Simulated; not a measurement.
```xyz
8
Lattice="3.6009 0.0000 0.0000 0.0000 3.6007 0.0000 0.0000 0.0000 3.6007" Properties=species:S:1:pos:R:3 pbc="T T T"
B     1.8005    1.8004    1.8004
C     1.8005    0.0001    0.0000
C     3.6009    3.6007    1.8005
C     3.6009    1.8004    0.0001
C     0.8823    0.8823    2.7184
C     0.8823    2.7184    0.8823
C     2.7186    0.8823    0.8824
C     2.7185    2.7184    2.7185
```

Space group P-43m; a structure from a database of computed crystals, not necessarily the ambient phase; changed on purpose from its base cell (atom 3 moved 0.30 A; relaxed back); computed without spin polarisation.

Level of theory: DFT PBEsol, scalar-relativistic, plane waves, PAW.

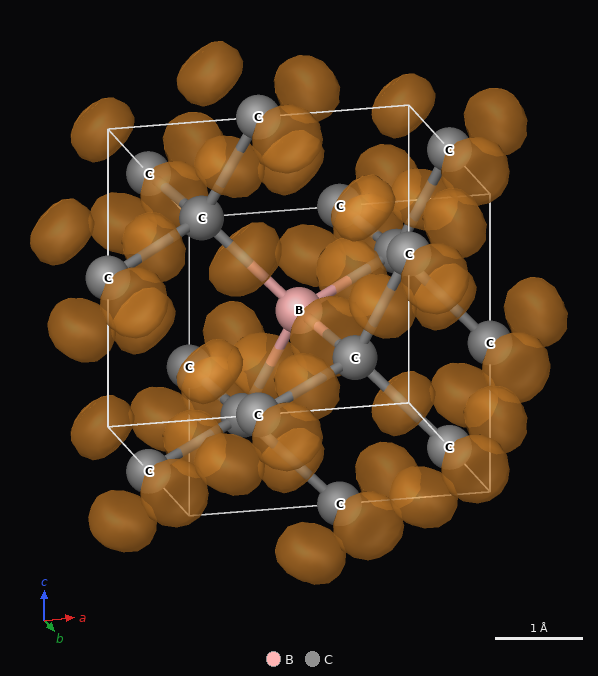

BC$_{7}$. Isosurface of the ELF at 0.8 (orange), seen at an oblique angle. Core shells and regions of very low density are left out. Sticks mark near contacts.

What do the ELF domains correspond to?

Answer. The surface consists of four regions between bonded B–C atoms and twelve regions between bonded C–C atoms, counted in one cell of 8 atoms. Regions shared between cells count once.

Values along the shortest contacts:
C–C (1.55 Å): the ELF peaks at about 0.95 between the atoms. B–C (1.59 Å): the ELF peaks at about 0.95 between the atoms.

Does the calculation give a band gap?

Answer. It has no gap at the Fermi level in this calculation.

Run time: the PBEsol cell relaxation behind this (8 atoms in its input) took 3.1 min of wall time on 2 threads of Intel Xeon Platinum 8375C (Ice Lake), with a peak memory of 0.87 GiB. Command: `dft run input.yaml --threads 2 --pin off --max-ram 5120MiB --backend cpu --events-out ev --progress --plain --runs-dir out`. The host was shared, and the program was a development build.
